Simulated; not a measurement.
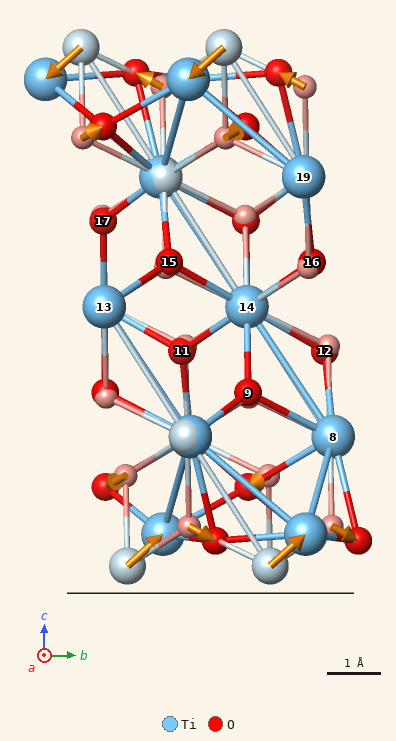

A (1 0 1) slab of TiO2 as cut from the relaxed bulk, drawn pale, and a changed version of it, drawn solid. The orange arrows show how the atoms are displaced, at true length. A ball-and-stick model of the 2 × 1 repeat of the cell, outlined in the plane, without the vacuum, seen along the a axis.

Method: DFT PBEsol, scalar-relativistic, plane waves, PAW. (plane-wave cutoff 420 eV; occupations gaussian; no spin polarisation) The k-mesh is chosen for each cell (6×6×10, 6×5×1). Smearing widths differ between the runs.

Question: What was done to the structure, and with what result?

Answer: The atoms of the slab are relaxed at the bulk's in-plane cell. The slab isn't stoichiometric; relaxing it gains 1.740 J/m². The top spacing, between the Ti2 and O2 planes, goes from 0.75 to -0.13 Å (−117.0 %), the bottom one (Ti2 to O2) from 0.75 to -0.13 Å (−117.0 %). The cell stays as it was. The largest moves relative to the structure's centre, 0.91 Å, are those of Ti atoms. By element the largest moves are Ti 0.91 Å, O 0.65 Å. Near-neighbour distances before and after: O–Ti 3.486 → 2.060 Å, Ti–Ti 3.564 → 2.943 to 3.061 Å, O–Ti 1.942 → 1.901 to 2.152 Å, O–Ti 1.977 → 1.840 to 2.142 Å. New contacts form: O–Ti (3.49 → 2.06 Å).

Wall time of the runs, where recorded: PBEsol single point (2 runs, 6 to 26 atoms), 10 to 59 s each on 2 to 4 threads; PBEsol relaxation (26 atoms), 13 min on 4 threads. They ran on Arm Neoverse V1 or Intel Xeon Platinum 8259CL (Skylake/Cascade Lake). Each time covers all that its run computed. The hosts were shared, so the times are rough. The program was a development build.
